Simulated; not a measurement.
# Pt₃₂S₃₁F: single-point calculation (part 1 of 3)

The run: single-point calculation of Pt₃₂S₃₁F (defect cell, 64 atoms in the cell). Method and program: DFT PBE, scalar-relativistic, plane waves, PAW, spin-polarised.

The structure derives from a Materials Project entry.

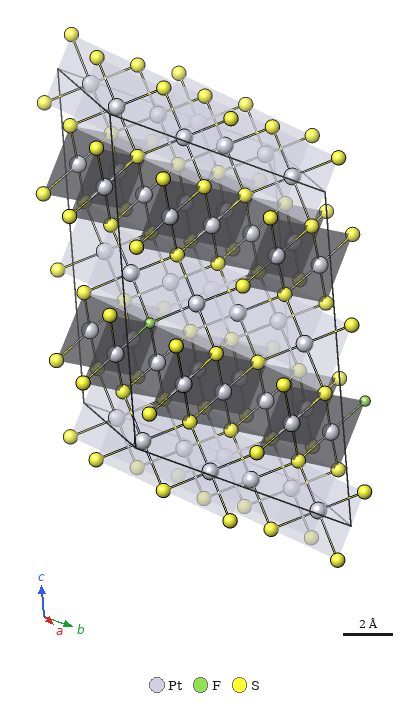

Figure 1. The structure as given in the input (polyhedral view of the cell of the calculation, seen slightly off an axis; polyhedra are completed across the faces of the cell). An atom can appear more than once, as a periodic image.

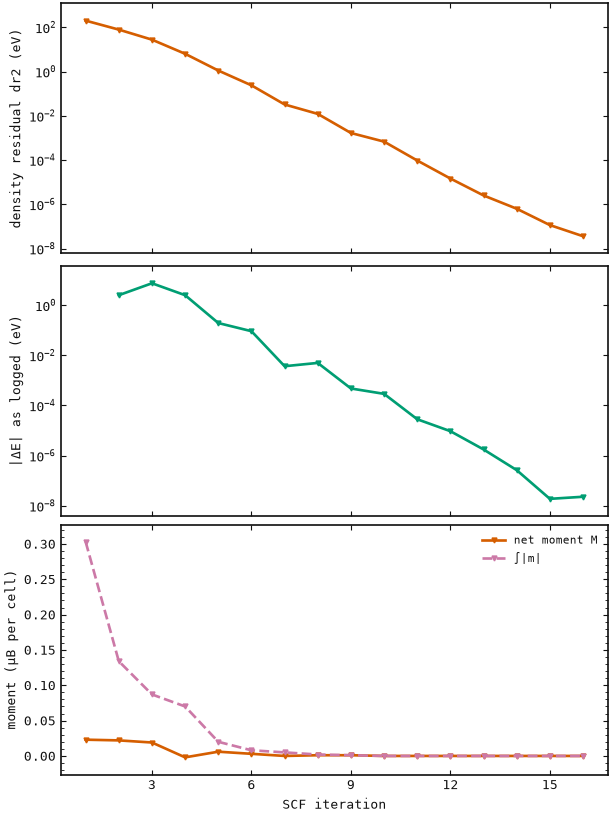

Figure 2. Convergence of the self-consistent field: density residual dr2, size of the energy change and magnetic moment against the SCF iteration. The residual falls at every step. The net moment stays at 0.0 μB per cell, and ∫|m| falls to zero.

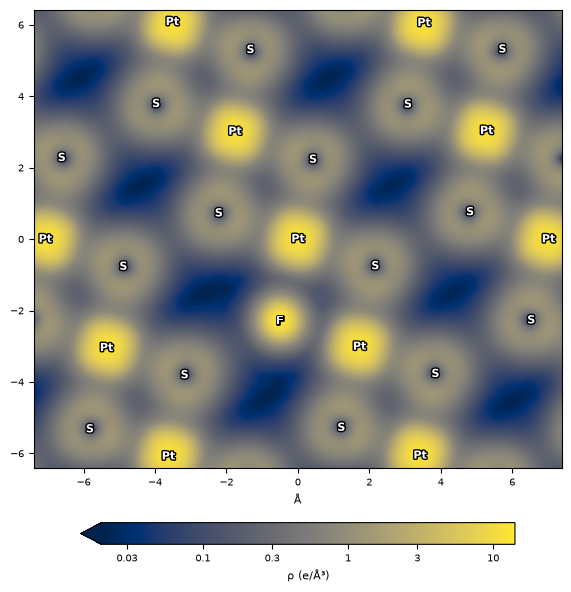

Figure 3. Valence charge density (pseudo) on the (11̄0) plane of the calculation cell. Pt–S (2.26 Å): ρ at the midpoint is about 0.84 e/Å³. Pt–F (2.33 Å): ρ is about 0.35 e/Å³ halfway. Pt–S (2.32 Å): the density is about 0.74 e/Å³ at the midpoint. Away from the nuclei the density in this plane falls to 0.02 e/Å³ at its lowest. The plotted fields are those of the smooth pseudo-waves, so they aren't physical inside the PAW spheres.

These pictures come from the run below.

### Input file
```yaml
crystal:
  lattice:
    - [-6.988923, -6.988923, 0.0]
    - [6.988923, -6.988923, 0.0]
    - [0.0, 6.988923, 12.232588]
  atoms:
    - { symbol: Pt, position: [0.0020658442, 0.2515817846, 0.2503358488] }
    - { symbol: Pt, position: [0.745794733, -0.0030645561, 0.2467762056], spin: 0.2 }
    - { symbol: Pt, position: [-0.0015276955, 0.2491616927, 0.7511373751] }
    - { symbol: Pt, position: [0.753060227, 0.0039453176, 0.7492991187] }
    - { symbol: Pt, position: [-0.0042305265, 0.7457207299, 0.7492189908] }
    - { symbol: Pt, position: [0.5012578156, 0.2492903537, 0.246840804], spin: 0.2 }
    - { symbol: Pt, position: [0.7524179212, 0.5031820399, 0.7510676672] }
    - { symbol: Pt, position: [0.0008799899, 0.7531409708, 0.2501303025] }
    - { symbol: Pt, position: [0.2496881096, -0.0013571492, 0.2504265624] }
    - { symbol: Pt, position: [0.4994856294, 0.2493440731, 0.7491449266] }
    - { symbol: Pt, position: [0.7484042565, 0.4973096089, 0.2504298495] }
    - { symbol: Pt, position: [0.2515828504, 0.0022401453, 0.7491989198] }
    - { symbol: Pt, position: [0.4974771232, 0.7483033867, 0.7492553866] }
    - { symbol: Pt, position: [0.2492770385, 0.500246535, 0.7492059111] }
    - { symbol: Pt, position: [0.5032799262, 0.7528551689, 0.2503829083] }
    - { symbol: Pt, position: [0.2496752234, 0.4965936154, 0.2500715936] }
    - { symbol: Pt, position: [0.8778210303, 0.373592032, 0.5032300128], spin: 0.2 }
    - { symbol: Pt, position: [0.6255765057, 0.129075729, 0.5032795631], spin: 0.2 }
    - { symbol: Pt, position: [0.8729985896, 0.377321447, 0.000798012] }
    - { symbol: Pt, position: [0.6261809818, 0.1223501441, -0.0009861925] }
    - { symbol: Pt, position: [0.8718943761, 0.8793930617, 0.0008351214] }
    - { symbol: Pt, position: [0.378010113, 0.3731156476, 0.499714851] }
    - { symbol: Pt, position: [0.6264118155, 0.6258468251, 0.0008040361] }
    - { symbol: Pt, position: [0.876828834, 0.8742639006, 0.4997286306] }
    - { symbol: Pt, position: [0.1224053249, 0.1279104478, 0.4996063171] }
    - { symbol: Pt, position: [0.3755937944, 0.3756777238, 0.000925263] }
    - { symbol: Pt, position: [0.6237045559, 0.6267130222, 0.4996456228] }
    - { symbol: Pt, position: [0.1300646985, 0.1220502594, 0.0007263066] }
    - { symbol: Pt, position: [0.3720272768, 0.8762888718, -0.0010784192] }
    - { symbol: Pt, position: [0.1270474251, 0.6232093905, 0.0008702883] }
    - { symbol: Pt, position: [0.3781834912, 0.8740660251, 0.4998620037] }
    - { symbol: Pt, position: [0.1216915967, 0.6253478752, 0.4999809437] }
    - { symbol: F, position: [0.6873202503, 0.1864749553, 0.3753438042], spin: 0.2 }
    - { symbol: S, position: [0.9374992696, 0.4382583436, 0.8761300056] }
    - { symbol: S, position: [0.6878748982, 0.1883552691, 0.874764681] }
    - { symbol: S, position: [0.9353730378, 0.4344176522, 0.3753856213] }
    - { symbol: S, position: [0.6867657137, 0.6894205173, 0.8752668413] }
    - { symbol: S, position: [0.935117038, 0.9402453532, 0.3746485843] }
    - { symbol: S, position: [0.1883801325, 0.1877962761, 0.3750644436] }
    - { symbol: S, position: [0.4376996126, 0.4380219018, 0.8750204567] }
    - { symbol: S, position: [0.6883710568, 0.6877120893, 0.375011188] }
    - { symbol: S, position: [0.9377365307, 0.9379974542, 0.8750191854] }
    - { symbol: S, position: [0.1888599839, 0.1874063801, 0.875283225] }
    - { symbol: S, position: [0.4406978122, 0.4349793371, 0.374657215] }
    - { symbol: S, position: [0.1858856967, 0.6863123144, 0.8747734006] }
    - { symbol: S, position: [0.4406939, 0.9400483023, 0.3754089608] }
    - { symbol: S, position: [0.1875594752, 0.6871038146, 0.3750012854] }
    - { symbol: S, position: [0.4364211552, 0.9371681311, 0.873947558] }
    - { symbol: S, position: [0.5616956303, 0.0614100084, 0.1236890123] }
    - { symbol: S, position: [0.8128977888, 0.3134402291, 0.6264257882] }
    - { symbol: S, position: [0.5644299695, 0.0645556118, 0.6235239183] }
    - { symbol: S, position: [0.8120960524, 0.3114906435, 0.1251285734] }
    - { symbol: S, position: [0.5632003639, 0.5627953454, 0.6249255073] }
    - { symbol: S, position: [0.8110256542, 0.8163299436, 0.1264619767] }
    - { symbol: S, position: [0.063668377, 0.0629069236, 0.1256007079] }
    - { symbol: S, position: [0.3124022516, 0.3129010861, 0.6244081708] }
    - { symbol: S, position: [0.5637003091, 0.5629126157, 0.125650965] }
    - { symbol: S, position: [0.8124641505, 0.8128964435, 0.6244580366] }
    - { symbol: S, position: [0.0620693103, 0.0639837017, 0.6249356444] }
    - { symbol: S, position: [0.3165806072, 0.3104151573, 0.1264529055] }
    - { symbol: S, position: [0.0585487982, 0.5590236531, 0.6235718246] }
    - { symbol: S, position: [0.3133101399, 0.8126660362, 0.1251476899] }
    - { symbol: S, position: [0.0629523466, 0.5626702833, 0.1261530985] }
    - { symbol: S, position: [0.3115857551, 0.8121964562, 0.6238768928] }
magnetization:
  spin_polarized: true
basis:
  ecutwfc: 420
  fft_grid_basis: typed
kpoints:
  mp_grid: { grid: [1, 1, 1] }
hamiltonian:
  xc: pbe
  pseudopotentials: { kind: paw }
scf:
  occupations: { method: gaussian, width: 0.05 }
output:
  forces: true
  stress: false
  eigenvalues: true
  bader: true
  write_density: true
  volumetric_format: npy
  populations: true
```

Run as:
```bash
dft run input.yaml --threads 8 --pin off --max-ram 16384MiB --backend cpu --events-out ev --progress --plain --runs-dir out
```

### What the program printed
```
Engine: dft, x86_64-unknown-linux-gnu
Pseudopotentials: kind: paw
Pseudopotential: Pt, paw, valence charge 18, recommended cutoff 420 eV (normal), Pt.paw
Pseudopotential: F, paw, valence charge 7, recommended cutoff 420 eV (normal), F.paw
Pseudopotential: S, paw, valence charge 6, recommended cutoff 420 eV (normal), S.paw
Functional definition: PBE
  parameter kappa = 0.804
  parameter beta = 0.06672455060314922
  exchange = pbe_x(kappa = kappa, mu = beta*pi^2/3)
  correlation = pbe_c(beta = beta)
Crystal: 64 atoms, lattice volume = 1195.003 Å³
Basis set: ecut = 420 eV, 23349 PW (Γ), exchange–correlation on 144×144×192 points (8 copies of the dense FFT grid, shifted against one another)
Bands: 462, of which v1, the nominal top of the filled ones, is band 385 counted from 1 (384 counted from 0)
Symmetry: 1 space group operations
Space group: P1 (ITA 1), of the structure as read, at distance tolerance 1.1e-4 Å
Magnetic group: BNS 1.1 (UNI 1), of the structure as read, at distance tolerance 1.1e-4 Å
k-points: 1
Non-local potential: Pt, projectors of the file, l = 0: 3, l = 1: 2, l = 2: 2, l = 3: 1
Non-local potential: F, projectors of the file, l = 0: 2, l = 1: 2, l = 2: 1
Non-local potential: S, projectors of the file, l = 0: 2, l = 1: 2, l = 2: 2
PAW form: soft (Blöchl's): semilocal exchange-correlation on the pseudo side does not see the compensation charge
PAW one-centre angular grid: Pt, 590 points (default); XC on 64 Gauss nodes
PAW one-centre angular grid: F, 110 points (default); XC on 64 Gauss nodes
PAW one-centre angular grid: S, 110 points (default); XC on 64 Gauss nodes
Initial density: superposition of atomic densities (chi_scale 0.1, normalization cell, long waves kept (reshape's long-wave potential 0.76 eV rms))
Starting moments: Σ|m| = 1 μB on 5 of 64 sites
Initial wavefunctions: pseudopotential atomic-orbital guess
Functional: x = pbe(κ = 0.804, μ = 0.2195149727645171), c = pbe(β = 0.06672455060314922)
```

Timing: the run behind this (64 atoms in its input) needed 6.9 min (wall time) on 8 threads of Intel Xeon at 2.5 GHz (Skylake/Cascade Lake), with a peak memory of 3.2 GiB. The host was shared with other jobs. The program was a development build.
